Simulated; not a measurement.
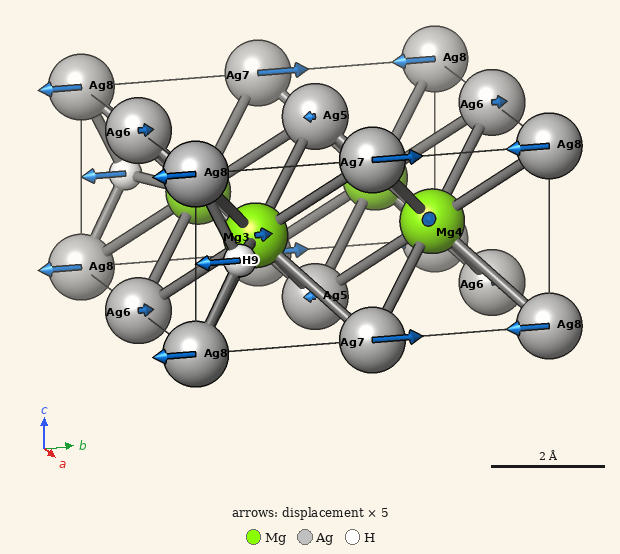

A relaxation of a crystal of Mg$_{4}$Ag$_{4}$H (set up in Pmm2) (coarse preliminary run). The starting structure is drawn; blue arrows show the displacements (the part carried along by the change of the cell is left out), 5 times their true length.

The picture is a ball-and-stick view of the cell of the calculation, seen slightly off an axis.

Case: 1 H put on empty site 1 of 4 host cells, relaxed.

These are results of DFT r2SCAN, scalar-relativistic, plane waves, PAW, not measurements.

Input
```yaml
crystal:
  lattice:
    - [6.6037372239, 0.0, 0.0]
    - [0.0, 6.6037372239, 0.0]
    - [0.0, 0.0, 3.301868612]
  atoms:
    - { symbol: Mg, position: [0.25, 0.25, 0.5] }
    - { symbol: Mg, position: [0.25, 0.75, 0.5] }
    - { symbol: Mg, position: [0.75, 0.25, 0.5] }
    - { symbol: Mg, position: [0.75, 0.75, 0.5] }
    - { symbol: Ag, position: [0.5, 0.5, 0.0] }
    - { symbol: Ag, position: [0.5, 0.0, 0.0] }
    - { symbol: Ag, position: [0.0, 0.5, 0.0] }
    - { symbol: Ag, position: [0.0, 0.0, 0.0] }
    - { symbol: H, position: [0.0, 0.125, 0.5] }
basis:
  ecutwfc: 500
kpoints:
  mp_grid: { grid: [4, 4, 6] }
hamiltonian:
  xc: r2scan
scf:
  occupations: { method: gaussian, width: 0.1 }
output:
  forces: true
  stress: true
  eigenvalues: true
relax:
  adjacent_minimum: "off"
  f_tol: 0.0325
  max_steps: 70
  cell: { stress_tol: 0.24 }
```

Launched with:
```bash
dft run input.yaml --threads 2 --pin off --max-ram 5120MiB --backend cpu --events-out ev --progress --plain --runs-dir out
```

### Describe the change and its energy.

The atom that moves furthest relative to the cell is Ag7 (0.19 Å along +b). By element the largest moves are Ag 0.19 Å, H 0.17 Å, Mg 0.08 Å. Cell: a 6.604 → 6.567 Å (−0.6 %), b 6.604 → 6.735 Å (+2.0 %), c 3.302 → 3.383 Å (+2.5 %). Volume +3.9 %. Some distances before and after: Mg1–Ag8 2.860 → 3.041 Å, Mg1–H9 1.846 → 1.969 Å, Mg1–Ag7 2.860 → 2.974 Å, Ag8–H9 1.846 → 1.887 Å. Bond angles that change, for instance: Mg1–H9–Mg3 126.9° → 113.6°, Mg1–H9–Ag8 101.5° → 104.1°. The space group stays Pmm2 (No. 25). The energy falls by 22.9 meV per atom in 3 accepted moves (4 points after the start). Largest force component: 0.74 eV/Å at the start, 0.032 eV/Å at the end. Pressure: 3.04 GPa at the start and 0.06 GPa at the end. At 1 point the geometry stayed and the basis and grid were re-selected for the new cell (energy shift of 0.3 meV per atom at most each time). The run took 3.9 min on 2 threads of Arm Neoverse V1, on a shared host, peak memory 0.81 GiB.
